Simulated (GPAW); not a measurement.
# BN (Pnma) in GPAW: further runs, part 2 of 2

GPAW 26.7.0. Earlier steps stand in the parts before.

## 3. Band structure, r2SCAN

run.py reads:

```python
from ase import Atoms
from ase.dft.bandgap import bandgap
from ase.io import write
from ase.units import GPa
from gpaw import GPAW, PW

atoms = Atoms(['N', 'N', 'N', 'N', 'B', 'B', 'B', 'B'],
              cell=[[4.880089, 0.0, 0.0],
                    [0.0, 2.591464, 0.0],
                    [0.0, 0.0, 4.292049]],
              scaled_positions=[[0.32113, 0.75, 0.106486],
                                [0.67887, 0.25, 0.893514],
                                [0.17887, 0.25, 0.606486],
                                [0.82113, 0.75, 0.393514],
                                [0.340413, 0.25, 0.907096],
                                [0.159587, 0.75, 0.407096],
                                [0.840413, 0.25, 0.592904],
                                [0.659587, 0.75, 0.092904]],
              pbc=True)

calc = GPAW(mode=PW(800),
            xc='MGGA_X_R2SCAN+MGGA_C_R2SCAN',
            kpts={'size': (4, 7, 4), 'gamma': True},
            occupations={'name': 'fermi-dirac', 'width': 0.05},
            nbands=32,
            convergence={'density': 1e-05, 'energy': 1e-05},
            maxiter=150,
            txt='gpaw.txt')
atoms.calc = calc
energy = atoms.get_potential_energy()
forces = atoms.get_forces()
stress = atoms.get_stress()
calc.write('gs.gpw')
write('result.traj', atoms)
print(f'Energy: {energy:.6f} eV')
print('Forces (eV/A):')
print(forces.round(4))
print('Stress (GPa):', (stress / GPa).round(3))
print('Fermi level:', round(calc.get_fermi_level(), 4), 'eV')
print(f'Gap: {bandgap(calc)[0]:.4f} eV, direct: {bandgap(calc, direct=True)[0]:.4f} eV')

path = atoms.cell.bandpath('GXSYGZURTZ,YT,UX,SR', npoints=100, eps=1e-4)
bs_calc = calc.fixed_density(kpts=path, symmetry='off', nbands=47,
                             convergence={'bands': 'CBM+6.0', 'eigenstates': 1e-6}, txt='bands.txt')
bs = bs_calc.band_structure()
bs.write('bs.json')
print(f'Gap on the path: {bandgap(bs_calc)[0]:.4f} eV')
```

Potentials or basis: GPAW PAW data sets (gpaw-data 1.2.1), pw.

The run is started by

```sh
$ OMP_NUM_THREADS=1 python run.py
```

Wall time 18 min (1 thread of Intel Xeon at 2.50GHz (Skylake/Cascade Lake), shared host); peak memory 0.64 GiB.

Results (log left out):

```yaml
Free_energy: -75.0800 eV
Pressure: -5.8 GPa
Largest_force: 0.082 eV/Å
Band_gap_on_the_k_mesh: 6.28 eV, indirect (least direct gap 6.80 eV)
Band_gap_along_the_path: 6.28 eV, indirect (least direct gap 6.87 eV)
```

Forces in eV/Å, atoms in the order of the input:
```
N   -0.053  0.000  0.055
N    0.053  0.000 -0.055
N    0.053  0.000  0.055
N   -0.053  0.000 -0.055
B   -0.079  0.000  0.025
B    0.079  0.000  0.025
B   -0.079  0.000 -0.025
B    0.079  0.000 -0.025
```

Stress tensor (GPa, compression positive):
```
-5.06  0.00  0.00
 0.00 -6.06  0.00
 0.00  0.00 -6.14
```

Levels at the corners of the path, in eV from the valence-band top:
```tsv
point	band 14	band 15	band 16	band 17	band 18	band 19
Γ	-0.35	-0.21	0.00	7.21	7.88	8.71
X	-4.38	-2.19	-2.19	6.78	6.78	9.15
S	-2.52	-0.78	-0.78	8.75	8.75	8.90
Y	-1.55	-1.40	-1.40	6.84	6.84	9.20
Γ	-0.35	-0.21	0.00	7.21	7.88	8.71
Z	-1.24	-0.76	-0.76	6.57	6.57	8.96
U	-2.86	-2.86	-2.86	7.94	7.94	7.94
R	-2.80	-2.80	-2.80	8.85	8.85	8.85
T	-1.54	-1.28	-1.28	6.28	6.28	9.36
Z	-1.24	-0.76	-0.76	6.57	6.57	8.96
Y	-1.55	-1.40	-1.40	6.84	6.84	9.20
T	-1.54	-1.28	-1.28	6.28	6.28	9.36
U	-2.86	-2.86	-2.86	7.94	7.94	7.94
X	-4.38	-2.19	-2.19	6.78	6.78	9.15
S	-2.52	-0.78	-0.78	8.75	8.75	8.90
R	-2.80	-2.80	-2.80	8.85	8.85	8.85
```

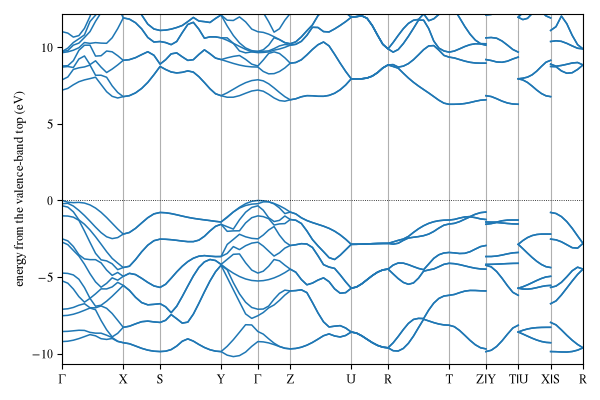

Bands along the path. Deeper bands lie below the picture.

Caveat: the PAW data sets were made with another functional, which shifts forces and pressure a little.

## 4. Single point, TB-mBJ

run.py reads:

```python
from ase import Atoms
from ase.dft.bandgap import bandgap
from ase.io import write
from gpaw import GPAW, PW

atoms = Atoms(['N', 'N', 'N', 'N', 'B', 'B', 'B', 'B'],
              cell=[[4.880089, 0.0, 0.0],
                    [0.0, 2.591464, 0.0],
                    [0.0, 0.0, 4.292049]],
              scaled_positions=[[0.32113, 0.75, 0.106486],
                                [0.67887, 0.25, 0.893514],
                                [0.17887, 0.25, 0.606486],
                                [0.82113, 0.75, 0.393514],
                                [0.340413, 0.25, 0.907096],
                                [0.159587, 0.75, 0.407096],
                                [0.840413, 0.25, 0.592904],
                                [0.659587, 0.75, 0.092904]],
              pbc=True)

calc = GPAW(mode=PW(800),
            xc='TB09',
            kpts={'size': (4, 8, 4), 'gamma': True},
            occupations={'name': 'fermi-dirac', 'width': 0.05},
            nbands=32,
            convergence={'density': 1e-05, 'energy': 1e-05},
            eigensolver='cg',
            maxiter=150,
            txt='gpaw.txt')
atoms.calc = calc
energy = atoms.get_potential_energy()
calc.write('gs.gpw')
write('result.traj', atoms)
print('Fermi level:', round(calc.get_fermi_level(), 4), 'eV')
print(f'Gap: {bandgap(calc)[0]:.4f} eV, direct: {bandgap(calc, direct=True)[0]:.4f} eV')
```

Potentials or basis: GPAW PAW data sets for LDA (gpaw-data 1.2.1), pw.

The run is started by

```sh
$ OMP_NUM_THREADS=1 python run.py
```

gpaw.txt:

```text
___ ___ ___ _ _ _
 |   |   |_  | | | |
 | | | | | . | | | |
 |__ |  _|___|_____|  26.7.0
 |___|_|

Input parameters:
  convergence: {density: 1e-05,
                energy: 1e-05}
  eigensolver: cg
  kpts: {gamma: True,
         size: (4, 8, 4)}
  maxiter: 150
  mode: {ecut: 800.0,
         name: pw}
  nbands: 32
  occupations: {name: fermi-dirac,
                width: 0.05}
  xc: TB09

System changes: positions, numbers, cell, pbc, initial_charges, initial_magmoms

Initialize ...

species:
  N:
    name:    Nitrogen
    Z:       7.0
    valence: 5
    core:    2
    charge:  0.0  # [|e|]
    compensation charges:
      type: gauss
      rc: 0.18  # [Å]
      lmax: 2
    cutoffs:
      filter: 1.11  # [Å]
      core: 0.96  # [Å]
    projectors
    | kind |    occ | energy [eV] | rcut [Å] |
    |------|--------|-------------|----------|
[... 150 lines left out ...]
iter:   3  1036.811291   +0.28  -0.90
iter:   4  1043.908788   -0.43  -0.78
iter:   5  1048.875937   -0.33  -0.98
iter:   6  1056.753246   -0.36  -1.14
iter:   7  1057.671702   -0.70  -1.49
iter:   8  1061.266118   -1.12  -1.57
iter:   9  1058.899753   -0.87  -1.86
iter:  10  1059.458392   -1.32  -1.72
iter:  11  1059.630546   -1.82  -1.97
[... 12 lines left out ...]
iter:  24  1060.816069   -3.94  -3.23
iter:  25  1060.846496   -4.52  -3.94
iter:  26  1060.809611   -5.00  -3.86
iter:  27  1060.833085   -5.23  -4.04
iter:  28  1060.802083   -5.41  -3.96
iter:  29  1060.818169   -5.40  -4.00
iter:  30  1060.802765   -5.84  -4.04
iter:  31  1060.810090   -6.01  -4.19
iter:  32  1060.806273   -6.45  -4.49
iter:  33  1060.807177   -6.90  -4.60
iter:  34  1060.807325   -7.45c -5.64c
iter:  35  1060.807589   -8.37c -5.56c
iter:  36  1060.808006   -8.39c -5.65c
iter:  37  1060.808139   -8.95c -5.60c
iter:  38  1060.808347   -9.03c -5.90c
iter:  39  1060.808324c  -9.22c -6.28c

Converged after 39 iterations.

Dipole moment: (-0.000000, 0.000000, 0.000000) |e|*Ang

Energy contributions relative to reference atoms: (reference = -8533.954910)

Kinetic:        +20.049808
Potential:      -11.205439
External:        +0.000000
XC:            +1052.131362
Entropy (-ST):   -0.000000
Local:           -0.167407
SIC:             +0.000000
--------------------------
Free energy:   +1060.808324
Extrapolated:  +1060.808324

Showing only first 2 kpts
 Kpt  Band  Eigenvalues  Occupancy
  0    14      7.86566    2.00000
  0    15      7.92278    2.00000
  0    16     16.01963    0.00000
  0    17     16.60205    0.00000

  1    14      7.52240    2.00000
  1    15      7.58010    2.00000
  1    16     15.71962    0.00000
  1    17     16.28909    0.00000

Fermi level: 8.97722

Gap: 7.263 eV
Transition (v -> c):
  (s=0, k=4, n=15, [0.00, 0.12, 0.00]) -> (s=0, k=52, n=16, [0.50, 0.00, 0.50])
Direct/indirect transitions are different
Direct gap: 7.723 eV
Transition at: (s=0, k=30, n=15, [0.25, 0.00, -0.25])
Writing to gs.gpw (mode='')
```

stdout:

```text
Fermi level: 8.9772 eV
Gap: 7.2628 eV, direct: 7.7225 eV
```

It took 20 min on 1 thread of Intel Xeon at 2.50GHz (Skylake/Cascade Lake), shared host; peak memory 0.38 GiB.

What came out:

| Quantity | Value |
| --- | --- |
| Band gap on the k mesh | 7.26 eV, indirect (least direct gap 7.72 eV) |

Caveat: a model potential gives levels but no total energy; the PAW data sets were made with another functional, which shifts forces and pressure a little.

## 5. For comparison

An earlier run on the cell as given: functional PBE; potentials or basis GPAW PAW data sets (gpaw-data 1.2.1); cutoff 800 eV; basis pw; k mesh 6 × 10 × 6; occupations fermi-dirac, width 0.05 eV; no spin polarisation.

* Pressure: -1.2 GPa
* Largest force: 0.060 eV/Å
* Band gap on the k mesh: 5.68 eV, indirect (least direct gap 6.27 eV)

## 6. The runs side by side

```tsv
task	level	potentials or basis	k mesh	band path	band points	gap on the mesh (eV)	pressure (GPa)	largest force (eV/Å)
band structure	LDA	the program's PAW data sets (release 1.2.1) made for this functional, pw	4 × 7 × 4	GXSYGZURTZ,YT,UX,SR	100	5.64	-12.7	0.12
band structure	r2SCAN	GPAW PAW data sets (gpaw-data 1.2.1), pw	4 × 7 × 4	GXSYGZURTZ,YT,UX,SR	100	6.28	-5.8	0.08
single point	TB-mBJ	GPAW PAW data sets for LDA (gpaw-data 1.2.1), pw	4 × 8 × 4	-	-	7.26	-	-
single point	PBE	GPAW PAW data sets (gpaw-data 1.2.1), pw	6 × 10 × 6	-	-	5.68	-1.2	0.06
```

Alike in all rows: no spin polarisation; cell as given; cutoff (eV) 800; smearing fermi-dirac 0.05 eV.

Caveats: the PAW data sets were made with another functional, which shifts forces and pressure a little (some runs); a model potential gives levels but no total energy (some runs).

Total energies depend on the potentials used, so only differences within one code and one set of settings carry meaning.
